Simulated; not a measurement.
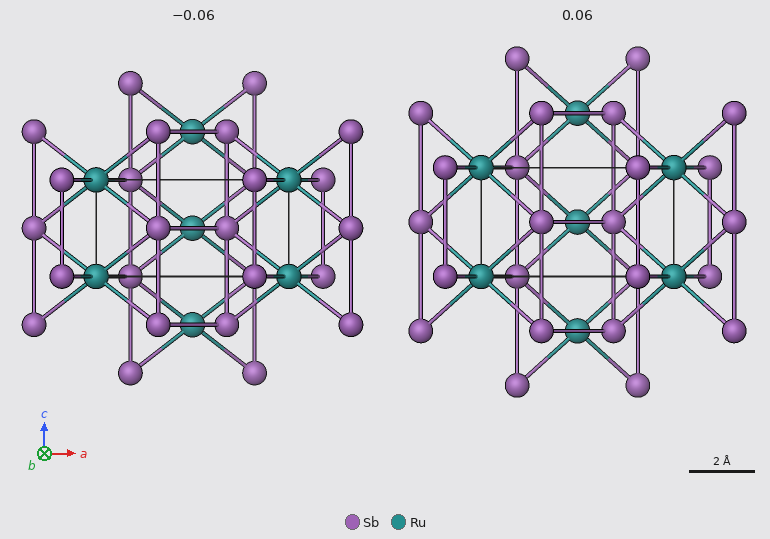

Crystalline Sb₂Ru (set up in Pnnm), under strain along c alone (the other axes held, atoms relaxed), with energies (extrapolated to zero smearing) counted from the relaxed crystal, which is the row at zero. The picture shows the first and the last member. The picture is a ball-and-stick view of the cell of the calculation, seen along the b axis.

Computed with an electronic-structure code: DFT PBEsol, scalar-relativistic, plane waves, PAW. (plane-wave cutoff 420 eV; k-point mesh 6 × 6 × 12; occupations gaussian; smearing width 0.1 eV; no spin polarisation; atoms relaxed in a fixed cell; force threshold 0.008 eV/Å)

| strain | energy (meV/atom) | a (Å) | b (Å) | c (Å) |
| --- | --- | --- | --- | --- |
| −0.06 | 61.77 | 5.957 | 6.664 | 2.985 |
| −0.04 | 25.77 | 5.957 | 6.664 | 3.049 |
| −0.02 | ? | ? | ? | ? |
| 0.0 | 0.00 | 5.957 | 6.664 | 3.176 |
| 0.02 | 5.29 | 5.957 | 6.664 | 3.239 |
| 0.04 | 20.00 | 5.957 | 6.664 | 3.303 |
| 0.06 | 42.54 | 5.957 | 6.664 | 3.366 |

> One row is withheld. What does the calculation give there?

A parabola through three neighbouring rows (−0.06, −0.04, 0.0) gives, with Lagrange weights, (−0.3333)(61.77) + (1.0000)(25.77) + (0.3333)(0.00) = 5.18 meV/atom. The calculation gives 6.07 meV/atom (a = 5.957 Å, b = 6.664 Å, c = 3.112 Å). The estimate is 0.89 meV/atom too low. From the first member to the last: Sb–Sb 2.985 → 3.366 Å, Ru–Sb 2.615 → 2.684 Å, Sb–Sb 2.861 → 2.916 Å.

The whole series:

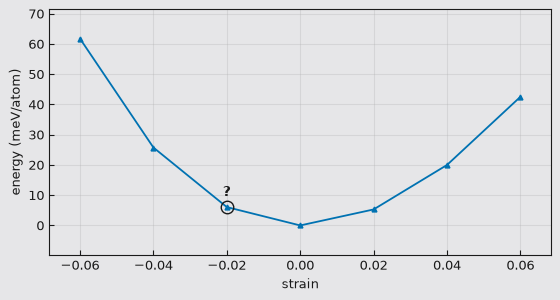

Whether another phase lies lower wasn't checked.

Wall-clock times with 6 atoms in the input, where recorded: PBEsol single point, 43 s on one thread of Arm Neoverse V2; PBEsol relaxation (6 runs), 2.3 to 2.6 min each on one thread of Arm Neoverse V1. Launch command: `dft run input.yaml --threads 1 --pin off --max-ram 2560MiB --backend cpu --events-out ev --progress --plain --runs-dir out`. This isn't a like-for-like benchmark. The hosts were shared, so the times are rough. The program was a development build.
